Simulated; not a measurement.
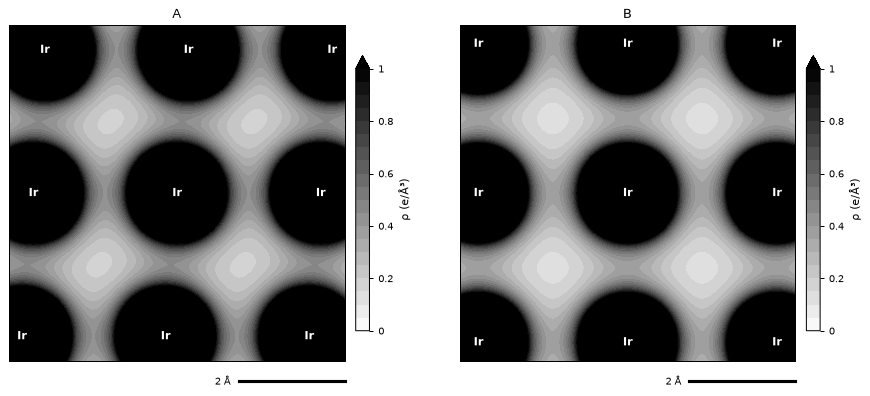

Ir. The valence electron density of two cells that differ in size and shape, on the (101) plane of each (indices in the axes of the calculation cell), at one length scale and on one colour scale; one has 13.6 and the other 15.9 Å³ an atom.

Computed without spin polarisation.

Method: DFT r2SCAN, scalar-relativistic, plane waves, PAW.

The density is the valence pseudo-density of a PAW calculation; it isn't the true density close to the nuclei.

### Which panel shows the smaller cell, and what does the compression change?

Panel A is the smaller cell, by 15 % in volume. From the larger cell to the smaller, one Ir–Ir contact goes from 2.82 to 2.72 Å, and the density at its midpoint from 0.37 to 0.44 e/Å³; the pressure goes from −32 to 21 GPa.

Of two timed runs behind this (r2SCAN single point), the shorter took 5.8 s of wall time and the longer 10 s, on one thread of Intel Xeon 6975P-C (Granite Rapids). The hosts were shared, so the times are rough. The program was a development build.
